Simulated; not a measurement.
## A series of single points on Ti

System: Ti (C2/c, 6 atoms in the cell).
Method: DFT PBE, scalar-relativistic, plane waves, PAW, PAW set soft_1, no spin polarisation.

The 5 runs differ only in the geometry, by a shift of atoms along one path in a fixed cell. The shift s is measured from run 3: Ti6 moves along the Cartesian direction (0.00, 0.00, −1.00), and Ti3, Ti4 and Ti5 with it in fixed proportion. The structure derives from a Materials Project entry.

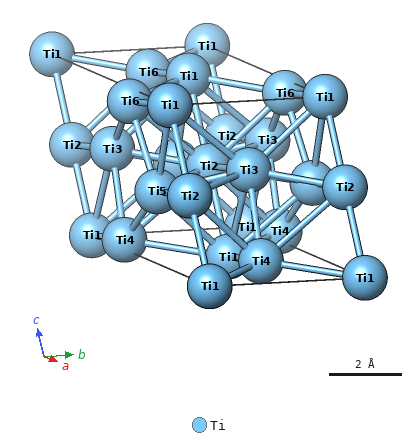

Figure 1. The structure of run 3 (ball-and-stick view of the cell 2 times as large as that of the calculation, set on its symmetry axes, seen slightly off an axis; atoms are numbered from 1 in the order of the input).

### Input of run 3
```yaml
crystal:
  lattice:
    - [-4.5790987815, 0.0, 0.0]
    - [-2.2895493907, 3.9656158712, 2.8317615652]
    - [-2.2895493907, 3.9656158712, -2.8317615652]
  atoms:
    - { symbol: Ti, position: [0.0, 0.0, 0.0] }
    - { symbol: Ti, position: [0.0, 0.5, 0.5] }
    - { symbol: Ti, position: [0.6914750418, 0.5708322808, 0.0958343858] }
    - { symbol: Ti, position: [0.6418582916, 0.0708322808, 0.5958343858] }
    - { symbol: Ti, position: [0.3581417084, 0.4291677192, 0.9041656142] }
    - { symbol: Ti, position: [0.3085249582, 0.9291677192, 0.4041656142] }
basis:
  ecutwfc: 520.0
kpoints:
  mp_grid: { grid: [10, 10, 10] }
hamiltonian:
  xc: pbe
  pseudopotentials: { kind: paw, paw: { folder: soft_1 } }
scf:
  occupations: { method: gaussian, width: 0.15 }
output:
  forces: true
  stress: true
  eigenvalues: true
```

Command:
```bash
dft run input.yaml --threads 4 --pin off --max-ram 8192MiB --backend cpu --events-out ev --progress --plain --runs-dir out
```

Run 2 differs from it as follows:
```diff
-    - { symbol: Ti, position: [0.6914750418, 0.5708322808, 0.0958343858] }
-    - { symbol: Ti, position: [0.6418582916, 0.0708322808, 0.5958343858] }
-    - { symbol: Ti, position: [0.3581417084, 0.4291677192, 0.9041656142] }
-    - { symbol: Ti, position: [0.3085249582, 0.9291677192, 0.4041656142] }
+    - { symbol: Ti, position: [0.6914750418, 0.5666652633, 0.1000014033] }
+    - { symbol: Ti, position: [0.6418582916, 0.0666652633, 0.6000014033] }
+    - { symbol: Ti, position: [0.3581417084, 0.4333347367, 0.8999985967] }
+    - { symbol: Ti, position: [0.3085249582, 0.9333347367, 0.3999985967] }
```

### Results, with one run withheld

| run | shift s of Ti6 (Å) | free energy per atom, from the lowest run given (meV) | pressure (GPa) | force along the path (eV/Å) |
| --- | --- | --- | --- | --- |
| 1 | −0.0472 | 11.99 | 0.18 | 1.279 |
| 2 | −0.0236 | ? | ? | ? |
| 3 | 0.0000 | 4.15 | 0.11 | 0.723 |
| 4 | 0.0472 | 0.45 | 0.07 | 0.229 |
| 5 | 0.0708 | 0.00 | 0.07 | 0.000 |

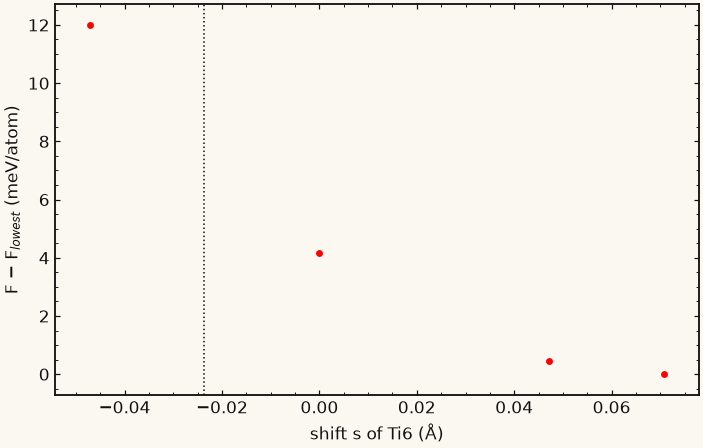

Figure 2. Free energy per atom of the runs given; the dotted line marks run 2.

Estimate the energy of run 2 from the others.

A quadratic polynomial in the coordinate, fitted to the 4 runs given, misses them by at most 0.05 meV per atom. With x = s − 0.0177, it reads F = 2.2929 − 90.669 x + 903.01 x² (meV per atom). At run 2 it gives 7.58 meV per atom, and the run itself gives 7.52. The slope of the fit gives a force −dF/ds of 0.992 eV/Å along the path (summed over the atoms that move), and the printed forces give 0.994 eV/Å. The fit has its minimum at s = 0.0679 Å.

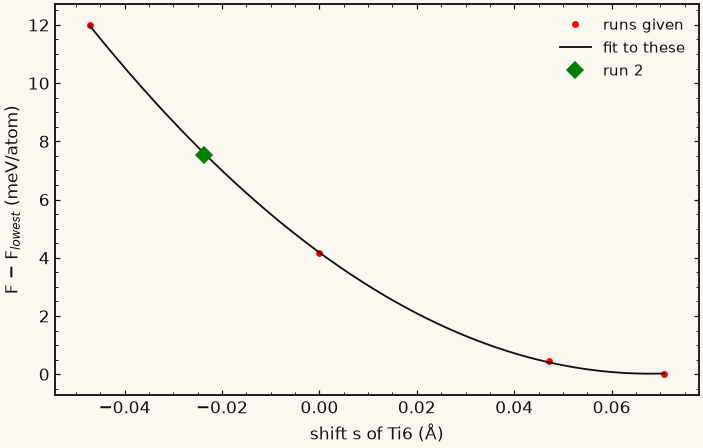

Figure 3. The fit and the withheld run.

### Output, shortened to warnings, some set-up lines, iterations and results (run 2)
```
Basis set: ecut = 520 eV, 2749 PW (Γ), exchange–correlation on 72×90×90 points (8 copies of the dense FFT grid, shifted against one another)
Symmetry: 4 space group operations
k-points: 282 of 1000
Initial density: superposition of atomic densities (chi_scale 0.1, normalization cell)
[...]
SCF iter   1: F=—  HF=-14999.233861 eV  |F-HF|=—  |Δ(HF+E_count)|=         —  Δρ=5.97e-2  dr2=4.08e0  ethr=3.10e-3  ⟨swp⟩=6.1  Hψ=43184  notcnv=0
SCF iter   2: F=—  HF=-14998.225226 eV  |F-HF|=—  |Δ(HF+E_count)|=    1.01e0  Δρ=2.65e-2  dr2=8.44e-1  ethr=3.10e-3  ⟨swp⟩=3.0  Hψ=21435  notcnv=0  defer=260
SCF iter   3: F=—  HF=-14997.988027 eV  |F-HF|=—  |Δ(HF+E_count)|=   2.37e-1  Δρ=6.08e-3  dr2=3.73e-2  ethr=1.17e-3  ⟨swp⟩=2.2  Hψ=17242  notcnv=0  defer=260
SCF iter   4: F=—  HF=-14997.988267 eV  |F-HF|=—  |Δ(HF+E_count)|=   2.40e-4  Δρ=1.81e-3  dr2=4.87e-3  ethr=5.18e-5  ⟨swp⟩=2.1  Hψ=17007  notcnv=0  defer=258
SCF iter   5: F=—  HF=-14997.988053 eV  |F-HF|=—  |Δ(HF+E_count)|=   2.14e-4  Δρ=5.10e-4  dr2=3.17e-4  ethr=6.76e-6  ⟨swp⟩=1.5  Hψ=12523  notcnv=0  defer=257
SCF iter   6: F=—  HF=-14997.988062 eV  |F-HF|=—  |Δ(HF+E_count)|=   8.72e-6  Δρ=1.19e-4  dr2=2.55e-5  ethr=4.40e-7  ⟨swp⟩=2.0  Hψ=14947  notcnv=0  defer=257
SCF iter   7: F=—  HF=-14997.988091 eV  |F-HF|=—  |Δ(HF+E_count)|=   2.91e-5  Δρ=2.04e-5  dr2=5.32e-7  ethr=3.55e-8  ⟨swp⟩=1.8  Hψ=13205  notcnv=0  defer=257
SCF iter   8: F=—  HF=-14997.988091 eV  |F-HF|=—  |Δ(HF+E_count)|=   1.36e-9  Δρ=8.09e-6  dr2=1.27e-7  ethr=1.39e-10  ⟨swp⟩=9.6  Hψ=48332  notcnv=0
SCF iter   9: F=-14997.988091 eV  HF=-14997.988091 eV  |F-HF|=2.28e-9  |Δ(HF+E_count)|=   9.00e-9  Δρ=1.55e-6  dr2=2.91e-9  ethr=1.39e-10  ⟨swp⟩=3.0  Hψ=30422  notcnv=0
SCF 1 converged in 9 iterations: F = -14997.988091 eV  dr2 = 2.91e-9
SCF converged after 9 iterations
Free energy (F): -14997.988091 eV
Harris-Foulkes:  -14997.988091 eV  (|F-HF|=2.28e-9)
Internal energy: -14997.918716 eV  (E = F + TS)
E sigma→0 (E₀):  -14997.953403 eV
Entropy (-TS):   -0.069375 eV (-11.562 meV/atom)
Fermi energy:    13.341241 eV
--- Per-component energies (eV) ---
  E_band       = -937.715073
  E_kinetic    = 1688.650248
  E_local      = -5215.298545  (includes V_loc(G=0)·N_el)
  E_nonlocal   = 363.933518
  E_hartree    = 2071.524690
  E_xc         = -697.424741
  E_vxc        = -873.380074  (∫ρ·V_xc dr)
  E_paw        = -6253.772643  (= ΣΔE_a)
  E_vpaw       = -1044.667770  (= ΣTr[D̂ρ^β])
  E_aug_tail   = -0.000173  (compensation charges beyond the density's cutoff)
  E_ewald      = -6955.531070
  E_smearing   = -0.069375  (= −TS)
  E_closure    = 0.000000  (closes the sum)
  Σ components = -14997.988091   (vs F -14997.988091, Δ=0.00e0)
--- Forces (eV/Å), atoms counted from 1 ---
  atom   1  Ti     0.09122673    -0.00000000    -0.00000000
  atom   2  Ti    -0.09122673     0.00000000     0.00000000
  atom   3  Ti     0.16714634    -0.11998195     0.24850390
  atom   4  Ti    -0.16714634    -0.11998195     0.24850390
  atom   5  Ti     0.16714634     0.11998195    -0.24850390
  atom   6  Ti    -0.16714634     0.11998195    -0.24850390
  max |Σ_I F_I| component: 2.78e-17 eV/Å
--- Stress (GPa, compression-positive) ---
        0.774241      -0.000000      -0.000000
       -0.000000      -0.486576      -0.084678
       -0.000000      -0.084678       0.124348
  P = ⅓ Tr σ = 0.1373 GPa (1.373 kbar)
```

Time and hardware: 5 timed runs behind this (PBE single point; inputs of 6 atoms) took 15 to 24 s of wall time each (median 23 s), on 4 threads of Intel Xeon Platinum 8488C (Sapphire Rapids). The hosts were shared, and the program was a development build.
